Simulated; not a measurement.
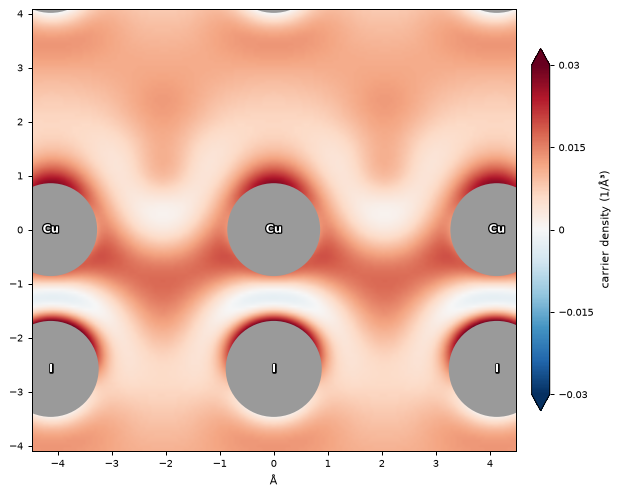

The picture shows: CuI. Where the extra electron sits when 0.5 electron is added to the 4-atom cell of the calculation (uniform compensating background, atoms fixed); the change of density for each carrier, counted positive where the carrier is: a map on the (100) plane of the conventional cell, with grey discs over the atomic cores. Cores are masked to 0.9 Å (Cu) and 0.9 Å (I).

Space group P-3m1. The cell comes from a database of computed structures, not from a measurement.

Level of theory: DFT PBE, scalar-relativistic, plane waves, PAW.

The plotted fields are those of the smooth pseudo-waves, so they aren't physical inside the PAW spheres.

Question: Describe the change of density.

Answer: Summed over atomic cells sized by the Bader volumes, the added electron divides as I about 75 % and Cu about 25 %; these cells fill 25 % (Cu) and 75 % (I) of the volume, so no element is strongly preferred. Over the whole cell, outside the cores, it is densest at the edge of the masked cores of Cu and I. The counter-flow of charge adds up to under 0.1 e for each carrier. These are shares of the net change, screening included; the states that take the carrier can be more concentrated. This is very heavy doping, far beyond the dilute limit.

Timing: of two timed runs behind this (inputs of 4 atoms), the shorter took 80 s of wall time and the longer 84 s, on one thread of Arm Neoverse N1. Launch command: `dft run input.yaml --threads 1 --pin off --max-ram 2560MiB --backend cpu --events-out ev --progress --plain --runs-dir out`. The hosts were shared, and the program was a development build.
